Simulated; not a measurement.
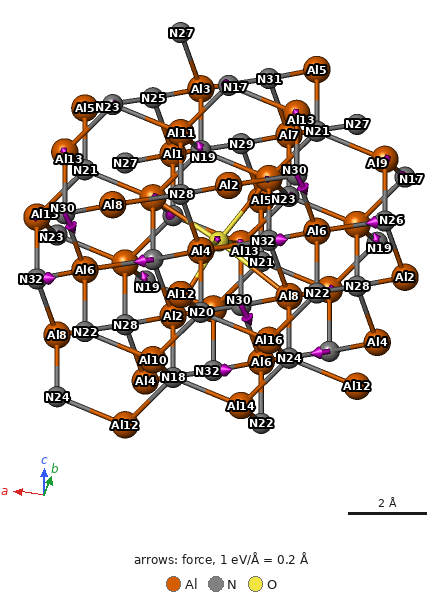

Starting geometry of a defect cell of composition Al16N16O with the computed forces as purple arrows. Style: ball-and-stick. Shown: the atoms within 5.8 Å of the atom that moves most (axes of the conventional cell (2 times the calculation's cell) (origin shifted)), from a free direction. Lengths and directions refer to the drawn axes.

Case: O interstitial, charge +0, atoms relaxed.

The calculation used DFT PBE, scalar-relativistic, plane waves, PAW.

Input
```yaml
crystal:
  lattice:
    - [3.1302084199, -5.4216800216, 0.0]
    - [-6.2604168399, 0.0, 0.0]
    - [0.0, 0.0, -10.0360866438]
  atoms:
    - { symbol: Al, position: [0.3333333333, 0.1666666667, 0.2503828871] }
    - { symbol: Al, position: [0.3333333333, 0.1666666667, 0.7503828871] }
    - { symbol: Al, position: [0.8333333333, 0.1666666667, 0.2503828871] }
    - { symbol: Al, position: [0.8333333333, 0.1666666667, 0.7503828871] }
    - { symbol: Al, position: [0.3333333333, 0.6666666667, 0.2503828871] }
    - { symbol: Al, position: [0.3333333333, 0.6666666667, 0.7503828871] }
    - { symbol: Al, position: [0.8333333333, 0.6666666667, 0.2503828871] }
    - { symbol: Al, position: [0.8333333333, 0.6666666667, 0.7503828871] }
    - { symbol: Al, position: [0.1666666667, 0.3333333333, 0.0003828871] }
    - { symbol: Al, position: [0.1666666667, 0.3333333333, 0.5003828871] }
    - { symbol: Al, position: [0.6666666667, 0.3333333333, 0.0003828871] }
    - { symbol: Al, position: [0.6666666667, 0.3333333333, 0.5003828871] }
    - { symbol: Al, position: [0.1666666667, 0.8333333333, 0.0003828871] }
    - { symbol: Al, position: [0.1666666667, 0.8333333333, 0.5003828871] }
    - { symbol: Al, position: [0.6666666667, 0.8333333333, 0.0003828871] }
    - { symbol: Al, position: [0.6666666667, 0.8333333333, 0.5003828871] }
    - { symbol: "N", position: [0.3333333333, 0.1666666667, 0.0596171129] }
    - { symbol: "N", position: [0.3333333333, 0.1666666667, 0.5596171129] }
    - { symbol: "N", position: [0.8333333333, 0.1666666667, 0.0596171129] }
    - { symbol: "N", position: [0.8333333333, 0.1666666667, 0.5596171129] }
    - { symbol: "N", position: [0.3333333333, 0.6666666667, 0.0596171129] }
    - { symbol: "N", position: [0.3333333333, 0.6666666667, 0.5596171129] }
    - { symbol: "N", position: [0.8333333333, 0.6666666667, 0.0596171129] }
    - { symbol: "N", position: [0.8333333333, 0.6666666667, 0.5596171129] }
    - { symbol: "N", position: [0.1666666667, 0.3333333333, 0.3096171129] }
    - { symbol: "N", position: [0.1666666667, 0.3333333333, 0.8096171129] }
    - { symbol: "N", position: [0.6666666667, 0.3333333333, 0.3096171129] }
    - { symbol: "N", position: [0.6666666667, 0.3333333333, 0.8096171129] }
    - { symbol: "N", position: [0.1666666667, 0.8333333333, 0.3096171129] }
    - { symbol: "N", position: [0.1666666667, 0.8333333333, 0.8096171129] }
    - { symbol: "N", position: [0.6666666667, 0.8333333333, 0.3096171129] }
    - { symbol: "N", position: [0.6666666667, 0.8333333333, 0.8096171129] }
    - { symbol: O, position: [0.0084275855, 0.009927602, 0.8941558421] }
basis:
  ecutwfc: 420
  xc_grid: 2
kpoints:
  mp_grid: { grid: [2, 2, 2], shift: [0.0, 0.0, 0.0] }
hamiltonian:
  xc: pbe
scf:
  occupations: { method: gaussian, width: 0.02 }
output:
  forces: true
  stress: false
  eigenvalues: true
relax:
  adjacent_minimum: "off"
  f_tol: 0.02
  max_steps: 60
```

Launched with:
```bash
dft run input.yaml --threads 4 --pin off --max-ram 8192MiB --backend cpu --events-out ev --progress --plain --runs-dir out
```

Question: Is this structure relaxed? If not, where do the atoms go?

Answer: It isn't relaxed: the largest force vector, on N32, is 3.57 eV/Å. The final displacements have little in common with the starting forces (cosine between the two patterns 0.19). O33 moves most: 1.49 Å along [2 −1 0]. Largest moves by element: O 1.49 Å, N 0.54 Å, Al 0.48 Å. The cell doesn't change. Among the contacts that change: Al15–O33 2.138 → 3.406 Å, Al8–O33 2.355 → 3.599 Å, Al9–N26 1.915 → 2.923 Å, Al13–O33 2.106 → 2.876 Å. Near contacts open: Al13–O33 (2.11 → 2.88 Å), Al15–O33 (2.14 → 3.41 Å), Al9–N26 (1.91 → 2.92 Å). Among the angles between lasting bonds that change: Al2–O33–Al9 91.0° → 157.1°, N21–Al9–O33 166.9° → 105.0°, N30–Al2–O33 56.5° → 93.5°. The energy falls by 3.950 eV per cell of the calculation in 12 accepted moves (13 points after the start). Largest force component: 3.3 eV/Å at the start, 0.0083 eV/Å at the end. 1 step only repeated the SCF at the same geometry.

Limits of the set-up: the periodic images lie only 6.3 Å apart, so the values are limited by the cell's size.

A run of the PBE relaxation behind this (33 atoms in its input) needed 56 s (wall time) on 4 threads of Arm Neoverse V2, with a peak memory of 1.1 GiB. The host was shared, so the time is rough. The program was a development build.
